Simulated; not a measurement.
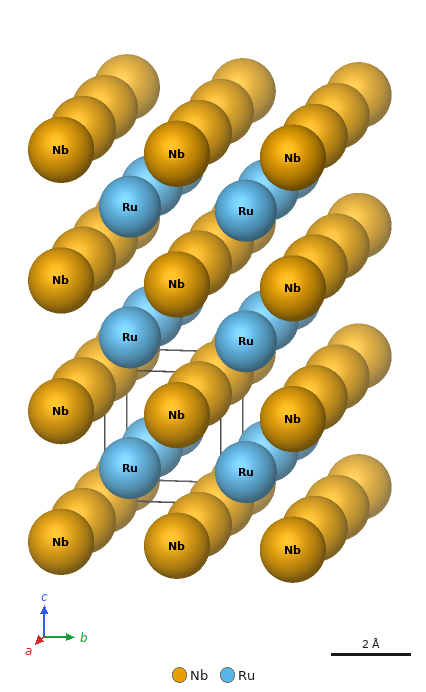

Reference structure: a symmetric starting cell of NbRu. A spheres-only model of the cell of the calculation, repeated 3 × 2 × 3 with one cell outlined, seen slightly off an axis.

Level of theory: DFT PBEsol, scalar-relativistic, plane waves, PAW. Set-up: plane-wave cutoff 420 eV; k-point mesh 14 × 14 × 12; occupations gaussian; smearing width 0.1 eV; no spin polarisation.

Change: The cell is strained by +5.3 % along c and +3.8 % across it (volume +13.4 %), the atoms keeping their fractional coordinates. No relaxation follows. The starting cell wasn't computed here and needn't be at equilibrium, so the pressure needn't be due to the change alone.

The input:
```yaml
crystal:
  lattice:
    - [3.11394, 0.0, 0.0]
    - [0.0, 3.11394, 0.0]
    - [0.0, 0.0, 3.5590724]
  atoms:
    - { symbol: Nb, position: [0.0, 0.0, 0.0] }
    - { symbol: Ru, position: [0.5, 0.5, 0.5] }
basis:
  ecutwfc: 420
kpoints:
  mp_grid: { grid: [14, 14, 12] }
hamiltonian:
  xc: pbesol
scf:
  occupations: { method: gaussian, width: 0.1 }
output:
  forces: true
  stress: true
  eigenvalues: true
  populations: true
```

Predict the response.

Answer. The pressure is −21.9 GPa (not all of it need come from the change, since the unchanged cell can be under pressure at this level too). The principal stresses (compression positive) are −23.9 GPa along c and −20.9 GPa across it. All forces vanish by symmetry. Near-neighbour distances before and after: Nb–Ru 2.712 → 2.831 Å, Nb–Nb 3.000 → 3.114 Å, Ru–Ru 3.000 → 3.114 Å. The space group stays P4/mmm (No. 123).

The changed structure in the same view:

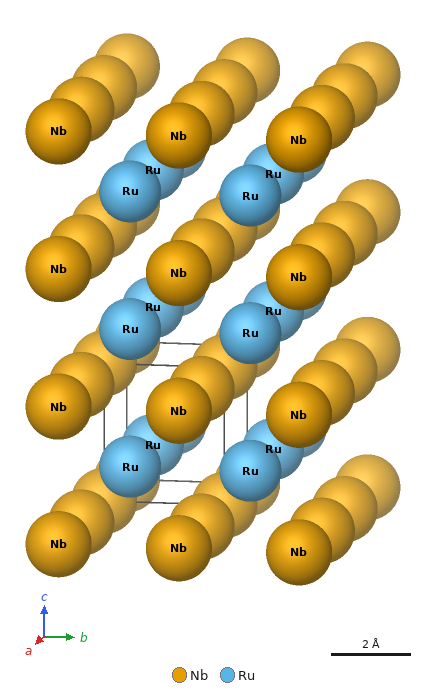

Timing: the PBEsol single point behind this (2 atoms in its input) needed 7.9 s (wall time) on one thread (processor not recorded). The program was a development build.
